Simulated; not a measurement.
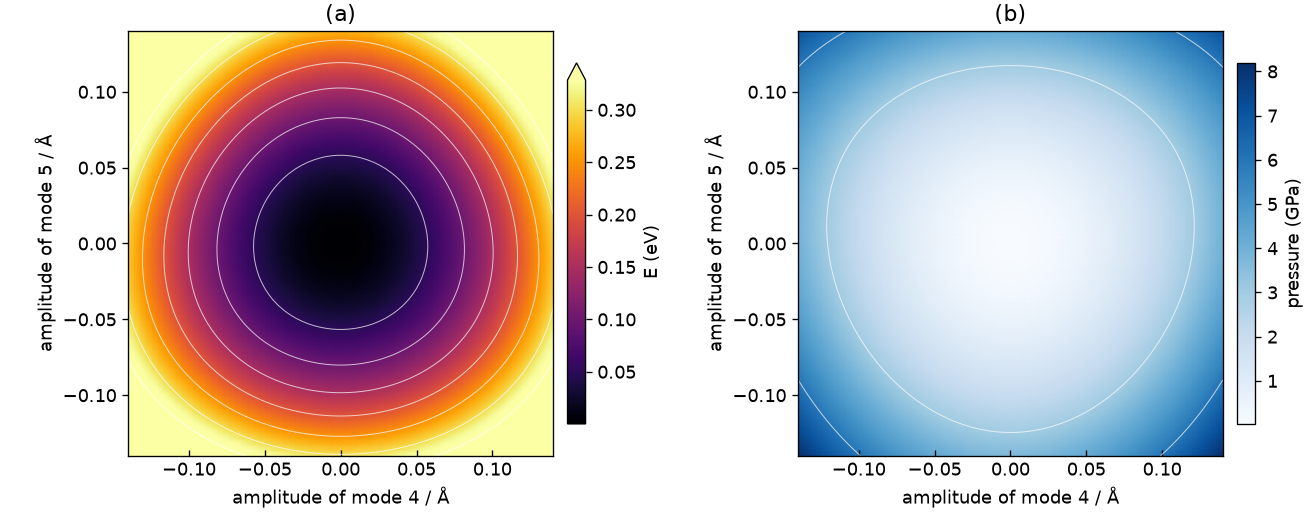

Ru (P6_3/mmc, No. 194; 2 atoms in the cell). 
- The energy is mapped over two normal modes frozen in (zone-centre modes of the 2-atom cell of this scan).
- First axis: amplitude of mode 4 (202 cm⁻¹), largest displacement. Second axis: amplitude of mode 5 (202 cm⁻¹), largest displacement.
- Nothing is relaxed (the cell and all other modes fixed).
- The grid has 7 × 7 points; 28 points were computed and 21 follow by symmetry.
- Points are written as (first, second).
- Energies: eV per cell, counted from the lowest grid point.
- Computed with an electronic-structure code, DFT PBEsol, scalar-relativistic, plane waves, PAW. Settings: cutoff 420 eV, k-mesh 18×18×10 in the order of the run's cell vectors, gaussian smearing 0.15 eV, no spin polarisation.

Panel (a) is the energy and panel (b) the computed pressure on the same grid.

Drawn: a smooth colour map with a few white contour lines, one colour for all values above the top of the scale. Between grid points the surface is interpolated.

### How does the pressure vary over the map, and what is it at the lowest grid point?

It runs from 0.0 GPa at (0.000 Å, 0.000 Å) to 8.2 GPa at (−0.140 Å, −0.140 Å). At the lowest grid point, (0.000 Å, 0.000 Å), it is 0.0 GPa.

PAW datasets: the set soft_1.

Run time: the run behind this (2 atoms in its input) took 5.2 min of wall time on one thread of Intel Xeon 6975P-C (Granite Rapids). Command: `dft run input.yaml --threads 1 --pin off --max-ram 2048MiB --backend cpu --events-out ev --progress --plain --runs-dir out`. The host was shared, so the time is rough. The program was a development build.
